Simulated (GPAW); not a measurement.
# MgAl2C2 (P-3m1) in GPAW: convergence with bands over the usual count

Aim: find how far bands over the usual count must go before the results for MgAl2C2 settle, at LDA. This setting moves, with any that are tied to it; all else stays.

Everything below comes from runs of GPAW 26.7.0. Logs are shortened: lines on timing, memory, paths and dates and some standing lists are left out, and cuts for length are marked. The log counts tension as positive stress, the text compression.

## (1) The structure

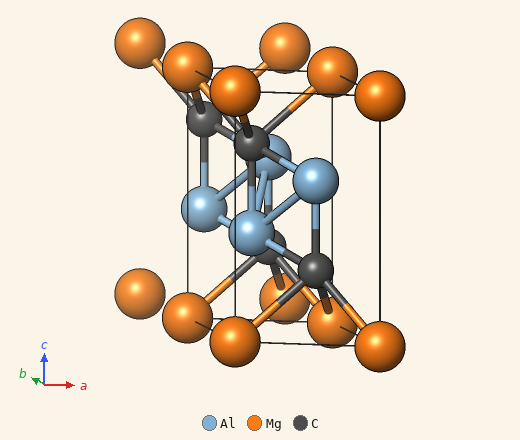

The structure, seen slightly off an axis (aluminium light blue, magnesium orange, carbon dark grey).

## (2) With bands over the usual count 0.72

Input file run.py:

```python
from ase import Atoms
from ase.dft.bandgap import bandgap
from ase.io import write
from ase.units import GPa
from gpaw import GPAW, PW

atoms = Atoms(['Al', 'Al', 'Mg', 'C', 'C'],
              cell=[[3.377, 0.0, 0.0],
                    [-1.6885, 2.9245677886, 0.0],
                    [0.0, 0.0, 5.817]],
              scaled_positions=[[0.6666666667, 0.3333333333, 0.6227],
                                [0.3333333333, 0.6666666667, 0.3773],
                                [0.0, 0.0, 0.0],
                                [0.6666666667, 0.3333333333, 0.2654],
                                [0.3333333333, 0.6666666667, 0.7346]],
              pbc=True)

calc = GPAW(mode=PW(800),
            xc='LDA',
            kpts={'size': (6, 6, 3), 'gamma': True},
            occupations={'name': 'fermi-dirac', 'width': 0.05},
            nbands=18,
            convergence={'density': 1e-05, 'energy': 1e-05},
            maxiter=100,
            txt='gpaw.txt')
atoms.calc = calc
energy = atoms.get_potential_energy()
forces = atoms.get_forces()
stress = atoms.get_stress()
calc.write('gs.gpw')
write('result.traj', atoms)
print(f'Energy: {energy:.6f} eV')
print('Forces (eV/A):')
print(forces.round(4))
print('Stress (GPa):', (stress / GPa).round(3))
print('Fermi level:', round(calc.get_fermi_level(), 4), 'eV')
print(f'Gap: {bandgap(calc)[0]:.4f} eV, direct: {bandgap(calc, direct=True)[0]:.4f} eV')
```

Potentials or basis: the program's PAW data sets (release 1.2.1) made for this functional, pw.

The run is started by

```
$ OMP_NUM_THREADS=1 python run.py
```

gpaw.txt:

```text
__  _  _
 | _ |_)|_||  |
 |__||  | ||/\| - 26.7.0

Input parameters:
  mode=PW(ecut=800.0),
  convergence={'density': 1e-05, 'energy': 1e-05},
  kpts=MonkhorstPack(size=(6, 6, 3), gamma=True),
  maxiter=100,
  nbands=18,
  occupations=Occupations(name='fermi-dirac', width=0.05),
  xc=XC(name='LDA')

Diagonalizing LCAO Hamiltonian
Converting LCAO to pw mode

         C
            Al
         Al

            C

       Mg

Atoms  # Å, Bohr magnetons
|   | symbol |         x |        y |        z |    initial magnetic moments |
|---|--------|-----------|----------|----------|-----------------------------|
| 0 |     Al |  1.688500 | 0.974856 | 3.622246 | ( 0.0000,  0.0000,  0.0000) |
| 1 |     Al | -0.000000 | 1.949712 | 2.194754 | ( 0.0000,  0.0000,  0.0000) |
| 2 |     Mg |  0.000000 | 0.000000 | 0.000000 | ( 0.0000,  0.0000,  0.0000) |
| 3 |      C |  1.688500 | 0.974856 | 1.543832 | ( 0.0000,  0.0000,  0.0000) |
| 4 |      C | -0.000000 | 1.949712 | 4.273168 | ( 0.0000,  0.0000,  0.0000) |

Unit cell  # Å
| periodic |         x |        y |        z |  lengths |     angles |
|----------|-----------|----------|----------|----------|------------|
|      yes |  3.377000 | 0.000000 | 0.000000 | 3.377000 |  90.000000 |
|      yes | -1.688500 | 2.924568 | 0.000000 | 3.377000 |  90.000000 |
|      yes |  0.000000 | 0.000000 | 5.817000 | 5.817000 | 120.000000 |

Number of symmetries: 12
Symmetry operations  # r_c * U_cc + t_c -> r_c
|    | kind |            matrix            |
|----|------|------------------------------|
|  0 |  σ   |  1, 1, 0,  0,-1, 0,  0, 0, 1 |
|  1 |  S6  |  1, 1, 0, -1, 0, 0,  0, 0,-1 |
|  2 |  E   |  1, 0, 0,  0, 1, 0,  0, 0, 1 |
|  3 |  C2  |  1, 0, 0, -1,-1, 0,  0, 0,-1 |
|  4 |  C2  |  0, 1, 0,  1, 0, 0,  0, 0,-1 |
|  5 |  C3  |  0, 1, 0, -1,-1, 0,  0, 0, 1 |
|  6 |  S6  |  0,-1, 0,  1, 1, 0,  0, 0,-1 |
|  7 |  σ   |  0,-1, 0, -1, 0, 0,  0, 0, 1 |
|  8 |  σ   | -1, 0, 0,  1, 1, 0,  0, 0, 1 |
|  9 |  i   | -1, 0, 0,  0,-1, 0,  0, 0,-1 |
| 10 |  C3  | -1,-1, 0,  1, 0, 0,  0, 0, 1 |
| 11 |  C2  | -1,-1, 0,  0, 1, 0,  0, 0,-1 |

BZ-sampling:
  Number of BZ points: 108
  Number of IBZ points: 17

  Monkhorst-Pack size: [6, 6, 3]
  Monkhorst-Pack shift: [0.08333333333333333, 0.08333333333333333, 0.0]

K-points  # in reciprocal-cell coordinates
|     |                                coordinates |     weight |
|-----|--------------------------------------------|------------|
|   0 | (  0.00000000,   0.00000000,   0.00000000) | 0.00925926 |
|   1 | (  0.00000000,   0.00000000,   0.33333333) | 0.01851852 |
|   2 | (  0.16666667,   0.00000000,  -0.33333333) | 0.05555556 |
|   3 | (  0.16666667,   0.00000000,   0.00000000) | 0.05555556 |
|   4 | (  0.16666667,   0.00000000,   0.33333333) | 0.05555556 |
|   5 | (  0.33333333,  -0.16666667,   0.00000000) | 0.05555556 |
|   6 | (  0.33333333,  -0.16666667,   0.33333333) | 0.11111111 |
|   7 | (  0.33333333,   0.00000000,  -0.33333333) | 0.05555556 |
|   8 | (  0.33333333,   0.00000000,   0.00000000) | 0.05555556 |
|   9 | (  0.33333333,   0.00000000,   0.33333333) | 0.05555556 |
| ... |                                            |            |
|  16 | (  0.50000000,   0.50000000,   0.33333333) | 0.05555556 |

Plane wave coefficients: 2985
Cutoff: 800.0 eV

Spin-components: 1 (collinear spins)
Bands:           18
Projectors:      25
Spin-degeneracy: 2
Datatype:        complex128

Density:
  Valence electrons: 24.0
  Components: 1
  Grid points: [24 24 40]
  Charge: 0.0  # |e|

Potential:
  Grid points: [24 24 40]

species:
  Al:
    name:    Aluminium
    Z:       13.0
    valence: 3
    core:    10
    charge:  0.0  # [|e|]
    compensation charges:
      type: gauss
      rc: 0.34  # [Å]
      lmax: 2
    cutoffs:
      filter: 1.91  # [Å]
      core: 2.36  # [Å]
    projectors
    | kind |    occ | energy [eV] | rcut [Å] |
    |------|--------|-------------|----------|
    |   3s |  2.000 |      -7.830 |    1.085 |
    |   3p |  1.000 |      -2.783 |    1.085 |
    |    s |        |      19.382 |    1.085 |
    |    p |        |      24.428 |    1.085 |
    |    d |        |       0.000 |    1.085 |

    Using partial waves for Al as LCAO basis

  Mg:
    name:    Magnesium
    Z:       12.0
    valence: 10
    core:    2
    charge:  0.0  # [|e|]
    compensation charges:
      type: gauss
      rc: 0.33  # [Å]
      lmax: 2
    cutoffs:
      filter: 1.86  # [Å]
      core: 0.54  # [Å]
    projectors
    | kind |    occ | energy [eV] | rcut [Å] |
    |------|--------|-------------|----------|
    |   2s |  2.000 |     -79.291 |    1.090 |
    |   3s |  2.000 |      -4.782 |    1.090 |
    |   2p |  6.000 |     -46.725 |    1.085 |
    |   3p |  0.000 |      -1.374 |    1.085 |
    |    d |        |       0.000 |    1.037 |

    Using partial waves for Mg as LCAO basis

  C:
    name:    Carbon
    Z:       6.0
    valence: 4
    core:    2
    charge:  0.0  # [|e|]
    compensation charges:
      type: gauss
      rc: 0.20  # [Å]
      lmax: 2
    cutoffs:
      filter: 1.14  # [Å]
      core: 1.14  # [Å]
    projectors
    | kind |    occ | energy [eV] | rcut [Å] |
    |------|--------|-------------|----------|
    |   2s |  2.000 |     -13.639 |    0.635 |
    |   2p |  2.000 |      -5.414 |    0.635 |
    |    s |        |      13.573 |    0.635 |
    |    p |        |      21.797 |    0.635 |
    |    d |        |       0.000 |    0.635 |

    Using partial waves for C as LCAO basis

Reference energy: -20621.677707  # eV

eigensolver:
  PPCG
  Converge bands: occupied
  niter=2

density mixing:
  MSR1-Mixer
  Pratt-step length: 0.05
  Maximum mixing coefficient: 0.75
  Old densities: 10
  SVD Regularization: 0.005
  Good broyden scale: 1.0
  Trust region scale: 1.0
  Backstep threshold: 4.0
  History deletion threshold: 6.0
  Fourier metric: weight=20.0, sigma=0.015

occupation numbers:
  Fermi-Dirac:
    width: 0.0500  # eV

poisson solver:
  ecut: 6400.0  # eV

xc functional:
  name: None

convergence criteria:
- Maximum integral of absolute [dens]ity change: 1e-05 electrons / valence electron
- Maximum [total energy] change in last 3 cyles: 1e-05 eV / valence electron
- Maximum integral of absolute [eigenst]ate change: 4e-08 eV^2 / valence electron
maximum number of iterations: 100

SCF iterations
|iter     | |      energy | eigst |  dens |
|---------|-|-------------|-------|-------|
|iter:   1| |  -34.141232 | +0.18 |       |
|iter:   2| |  -33.264036 | -1.68 | -0.72 |
|iter:   3| |  -30.562914 | -0.46 | -0.77 |
|iter:   4| |  -30.547890 | -2.20 | -1.42 |
|iter:   5| |  -30.546487 | -2.43 | -1.75 |
|iter:   6| |  -30.543144 | -3.54 | -2.09 |
|iter:   7| |  -30.543165 | -5.46 | -3.03 |
|iter:   8| |  -30.543167c| -6.73 | -3.60 |
|iter:   9| |  -30.543167c| -8.33c| -4.42 |
|iter:  10| |  -30.543167c| -8.60c| -5.40c|

Converged in 10 steps
Energy contributions relative to reference atoms: (reference = -20621.677707)

Energy contributions:
  Kinetic:          30.435440
  Coulomb:         -21.276113
  Zero:             -0.075002
  External:          0.000000
  Xc:              -39.627492
  Entropy:          -0.000000
  Spinorbit:         0.000000
  ----------------------------
  Free energy:     -30.543167
  Extrapolated:    -30.543167

dipole moment: (-2.442069, -4.229788, -8.413098)  # |e|*Ang

Fermi level: 7.519
Eigenvalues  # (at kpt = [0.000, 0.000, 0.000])
| band index |      eig [eV] | occ [0-2] |
|------------|---------------|-----------|
|          0 |       -67.739 |     2.000 |
|        ... |               |           |
|          4 |        -6.580 |     2.000 |
|          5 |        -3.776 |     2.000 |
|          6 |         0.283 |     2.000 |
|          7 |         5.757 |     2.000 |
|          8 |         5.757 |     2.000 |
|          9 |         6.217 |     2.000 |
|         10 |         6.750 |     2.000 |
|         11 |         6.750 |     2.000 |
|         12 |        10.159 |     0.000 |
|         13 |        11.398 |     0.000 |
|         14 |        13.302 |     0.000 |
|         15 |        13.302 |     0.000 |
|         16 |        13.523 |     0.000 |
|         17 |        14.489 |     0.000 |

Gap: 1.581 eV
Transition (v -> c):
  (s=0, k=0, n=11, [0.00, 0.00, 0.00]) -> (s=0, k=16, n=12, [0.50, 0.50, 0.33])
Direct/indirect transitions are different
Direct gap: 2.605 eV
Transition at: (s=0, k=15, n=11, [0.50, 0.50, 0.00])

Forces  # eV/Ang
|        x |        y |        z |
|----------|----------|----------|
|  0.00000 | -0.00000 |  3.02361 |  # Al   0
| -0.00000 | -0.00000 | -3.02361 |  # Al   1
|  0.00000 | -0.00000 |  0.00000 |  # Mg   2
|  0.00000 | -0.00000 |  0.97677 |  # C    3
| -0.00000 |  0.00000 | -0.97677 |  # C    4

Stress tensor  # eV/Ang^3
|        x |        y |        z |
|----------|----------|----------|
| 0.013373 | 0.000000 | 0.000000 |
| 0.000000 | 0.013373 | 0.000000 |
| 0.000000 | 0.000000 | 0.033161 |

# Writing to gs.gpw (mode='')
```

Wall time 22 s (1 thread of AMD EPYC 7R43 (Zen 3), shared host); peak memory 0.18 GiB.

What came out:

| Item | Value |
| --- | --- |
| Free energy | -30.5432 eV |
| Pressure | -3.2 GPa |
| Largest force | 3.024 eV/Å |
| Band gap on the k mesh | 1.58 eV, indirect (least direct gap 2.61 eV) |

## (3) With bands over the usual count 0.8

run.py, as its differences from that of step 2:

```diff
@@ -21,3 +21,3 @@
             occupations={'name': 'fermi-dirac', 'width': 0.05},
-            nbands=18,
+            nbands=20,
             convergence={'density': 1e-05, 'energy': 1e-05},
```

Potentials or basis: the program's PAW data sets (release 1.2.1) made for this functional, pw.

The run is started by

```
$ OMP_NUM_THREADS=1 python run.py
```

It took 22 s on 1 thread of AMD EPYC 7R43 (Zen 3), shared host; peak memory 0.19 GiB.

The run converged. Its results:

```
Free energy            : -30.5432 eV
Pressure               : -3.2 GPa
Largest force          : 3.024 eV/Å
Band gap on the k mesh : 1.58 eV, indirect (least direct gap 2.61 eV)
```

## (4) With bands over the usual count 0.9

run.py, as its differences from that of step 3:

```diff
@@ -21,3 +21,3 @@
             occupations={'name': 'fermi-dirac', 'width': 0.05},
-            nbands=20,
+            nbands=22,
             convergence={'density': 1e-05, 'energy': 1e-05},
```

The run is started by

```
$ OMP_NUM_THREADS=1 python run.py
```

It took 21 s on 1 thread of AMD EPYC 7R43 (Zen 3), shared host; peak memory 0.19 GiB.

Results (log left out):

| Property | Result |
| --- | --- |
| Free energy | -30.5432 eV |
| Pressure | -3.2 GPa |
| Largest force | 3.024 eV/Å |
| Band gap on the k mesh | 1.58 eV, indirect (least direct gap 2.61 eV) |

## (5) With bands over the usual count 1

run.py, as its differences from that of step 4:

```diff
@@ -21,3 +21,3 @@
             occupations={'name': 'fermi-dirac', 'width': 0.05},
-            nbands=22,
+            nbands=24,
             convergence={'density': 1e-05, 'energy': 1e-05},
```

The run is started by

```
$ OMP_NUM_THREADS=1 python run.py
```

It took 25 s on 1 thread of AMD EPYC 7R43 (Zen 3), shared host; peak memory 0.19 GiB.

Results (log left out):

* Free energy: -30.5432 eV
* Pressure: -3.2 GPa
* Largest force: 3.024 eV/Å
* Band gap on the k mesh: 1.58 eV, indirect (least direct gap 2.61 eV)

## (6) With bands over the usual count 1.3

run.py, as its differences from that of step 5:

```diff
@@ -21,3 +21,3 @@
             occupations={'name': 'fermi-dirac', 'width': 0.05},
-            nbands=24,
+            nbands=32,
             convergence={'density': 1e-05, 'energy': 1e-05},
```

Potentials or basis: the program's PAW data sets (release 1.2.1) made for this functional, pw.

The run is started by

```
$ OMP_NUM_THREADS=1 python run.py
```

It took 36 s on 1 thread of AMD EPYC 7R43 (Zen 3), shared host; peak memory 0.2 GiB.

Results (log left out):

* Free energy: -30.5432 eV
* Pressure: -3.2 GPa
* Largest force: 3.024 eV/Å
* Band gap on the k mesh: 1.58 eV, indirect (least direct gap 2.61 eV)

## (7) With bands over the usual count 1.7

run.py, as its differences from that of step 6:

```diff
@@ -21,3 +21,3 @@
             occupations={'name': 'fermi-dirac', 'width': 0.05},
-            nbands=32,
+            nbands=41,
             convergence={'density': 1e-05, 'energy': 1e-05},
```

The run is started by

```
$ OMP_NUM_THREADS=1 python run.py
```

Run time: 39 s. Hardware: 1 thread of AMD EPYC 7R43 (Zen 3), shared host; peak memory 0.21 GiB.

Results (log left out):

- Free energy: -30.5432 eV
- Pressure: -3.2 GPa
- Largest force: 3.024 eV/Å
- Band gap on the k mesh: 1.58 eV, indirect (least direct gap 2.61 eV)

## (8) With bands over the usual count 2.5

run.py, as its differences from that of step 7:

```diff
@@ -21,3 +21,3 @@
             occupations={'name': 'fermi-dirac', 'width': 0.05},
-            nbands=41,
+            nbands=60,
             convergence={'density': 1e-05, 'energy': 1e-05},
```

The run is started by

```
$ OMP_NUM_THREADS=1 python run.py
```

Run time: 51 s. Hardware: 1 thread of AMD EPYC 7R43 (Zen 3), shared host; peak memory 0.23 GiB.

Results (log left out):

```
Free energy            : -30.5432 eV
Pressure               : -3.2 GPa
Largest force          : 3.024 eV/Å
Band gap on the k mesh : 1.58 eV, indirect (least direct gap 2.61 eV)
```

## (9) The series at a glance

```
bands over the usual count  energy less the tightest run, at zero smearing (meV/atom)  SCF cycles  CPU time (s)  peak memory (GiB)
                      0.72                                                       0.00          10            22               0.18
                       0.8                                                       0.00          10            22               0.19
                       0.9                                                       0.00          10            21               0.19
                         1                                                       0.00          10            25               0.19
                       1.3                                                       0.00          10            36                0.2
                       1.7                                                       0.00          10            39               0.21
                       2.5                                                       0.00          10            51               0.23
```

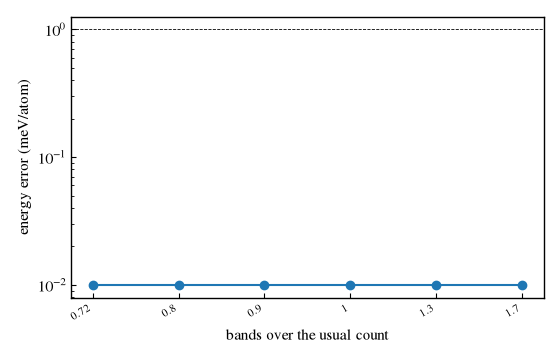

Size of the energy error against the tightest run, which is left out; errors under 0.01 meV/atom are drawn at 0.01, and the dashed line marks 1 meV/atom.

Against the tightest run, the energy stays within 1 meV/atom from 0.72 on. The tightest run that finished is the yardstick and may itself not be fully converged.

Caveats: an odd mesh through Γ misses points on the zone boundary, where band edges often lie.
